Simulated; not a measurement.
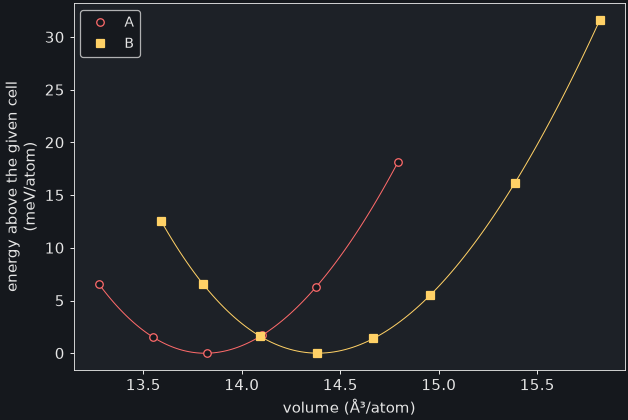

The figure compares two calculations of the energy against volume, each curve from its own zero. The first is for LuF₃, space group P-3m1 (No. 164).

The cell holds 4 atoms.

Calculation: plane-wave density functional theory, PAW datasets, Gaussian smearing 0.05 eV: equation of state, the given cell scaled in volume with shape and atoms relaxed at each volume (as far as symmetry leaves them free); third-order Birch-Murnaghan fit. Level: r2SCAN, no spin polarisation.

- PAW set: soft_2
- wave cutoff: 500 eV
- k mesh: 8×8×6
- symmetry use: detected

In the second, the level changes from r2SCAN to PBE, each curve being scaled from that level's own relaxed cell. The second calculation uses wave cutoff 420.0 eV and k mesh 10×10×8.

Which of A and B is the second calculation, and what did the change do?

Answer. B. The equilibrium volume rises from 13.81 to 14.39 Å³/atom (+4.2 %) and the bulk modulus falls from 93.7 to 83.2 GPa (−11 %).

V0 and the bulk modulus come from third-order Birch–Murnaghan fits.

Run times: 14 of the runs behind this (inputs of 4 atoms) took 13 to 23 s of wall time each (median 14 s), on 2 threads of Intel Xeon 6975P-C (Granite Rapids) or Intel Xeon Platinum 8488C (Sapphire Rapids). The hosts were shared with other jobs. The program was a development build.
